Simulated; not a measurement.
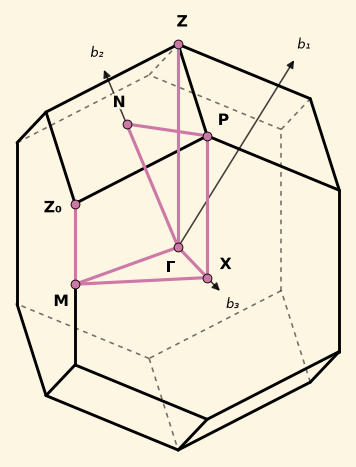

Crystal: HBr, a calculation's input that goes back to an entry of the Crystallography Open Database (an earlier step may have relaxed or displaced it). The first Brillouin zone and its special points. Geometry calculated from the standardised cell; symmetry tolerance 0.002 Å.

Space group No. 139, I4/mmm; a = 5.083 Å, b = 5.083 Å, c = 3.338 Å, α = 90.00°, β = 90.00°, γ = 90.00°.

Labels and path follow the convention of Hinuma et al. (2017), as computed by seekpath; the arrows show the directions of the reciprocal primitive vectors b₁, b₂, b₃, in which coordinates are given; lengths include the factor 2π.

> List the special points with their coordinates and distances from Γ.

```csv
point,k₁,k₂,k₃,length of k (1/Å)
Γ,0,0,0,0.000
M,−1/2,1/2,1/2,1.236
X,0,0,1/2,0.874
P,1/4,1/4,1/4,1.285
Z,0.358,0.358,−0.358,1.347
Z₀,−0.358,0.642,0.358,1.347
N,0,1/2,0,1.126
```

> What is the zone's volume?

(2π)³ over the primitive cell's volume of 43.11 Å³: 5.75 Å⁻³.

The PBE single point behind this (2 atoms in its input) took 0.3 s (wall time) on 4 threads of AMD EPYC 9R45 (Zen 5). Command: `dft run input.yaml --threads 4 --pin off --max-ram 3686MiB --backend cpu --events-out ev --progress --plain --runs-dir out`. The host was shared, so the time is rough. The program was a development build.
